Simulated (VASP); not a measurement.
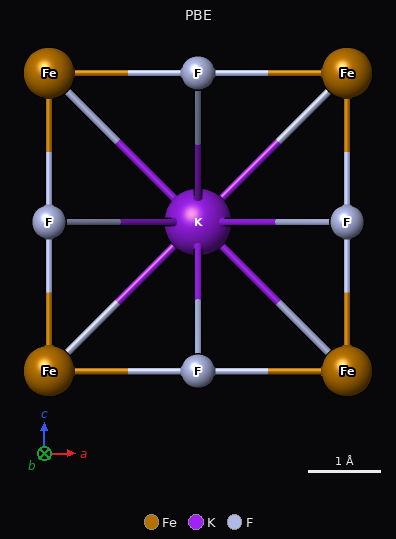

Solid KFeF$_{3}$ (set up in Pm-3m), relaxed (cell and atoms) with several functionals. The picture shows the result with PBE. The picture is a ball-and-stick view of the cell of the calculation, seen along the b axis.

Computed with VASP 6.6.1: VASP PAW PBE potentials, recommended; VASP PAW LDA potentials, recommended (each functional with its own set). Settings: plane-wave cutoff 600 eV; k-point mesh 5 × 5 × 5; occupations fermi-dirac; smearing width 0.05 eV; collinear spin.

| functional | volume (Å³/atom) | a (Å) |
| --- | --- | --- |
| PBE | 14.378 | 4.158 |
| AM05 | 13.862 | 4.108 |
| LDA | 12.844 | 4.005 |
| optB88-vdW | 13.916 | 4.113 |
| rev-vdW-DF2 | 13.901 | 4.112 |
| RPBE | 15.267 | 4.242 |
| PBEsol | 13.612 | 4.083 |
| r2SCAN | 13.657 | 4.087 |
| PW91 | 14.307 | 4.151 |
| BLYP | 14.778 | 4.196 |
| revPBE | 15.056 | 4.222 |
| vdW-DF-cx | 13.835 | 4.105 |
| SCAN | ? | ? |

One row is withheld. What does the calculation give there?

Answer. With SCAN the volume falls between LDA (12.844) and PBEsol (13.612). The calculation gives 13.496 Å³/atom (a = 4.071 Å). In order of volume: LDA < SCAN < PBEsol < r2SCAN < vdW-DF-cx < AM05 < rev-vdW-DF2 < optB88-vdW < PW91 < PBE < BLYP < revPBE < RPBE; the spread is 18.9 %.

Cost: 13 timed runs behind this (inputs of 5 atoms) needed 67 s to 3.3 min of wall time each (median 2.1 min), on one MPI rank of Intel Xeon 6975P-C (Granite Rapids). For example: LDA cell relaxation, 67 s; revPBE cell relaxation, 90 s; rev-vdW-DF2 cell relaxation, 2.5 min; vdW-DF-cx cell relaxation, 3.3 min. This isn't a like-for-like benchmark. The hosts were shared with other jobs, which can slow a run.
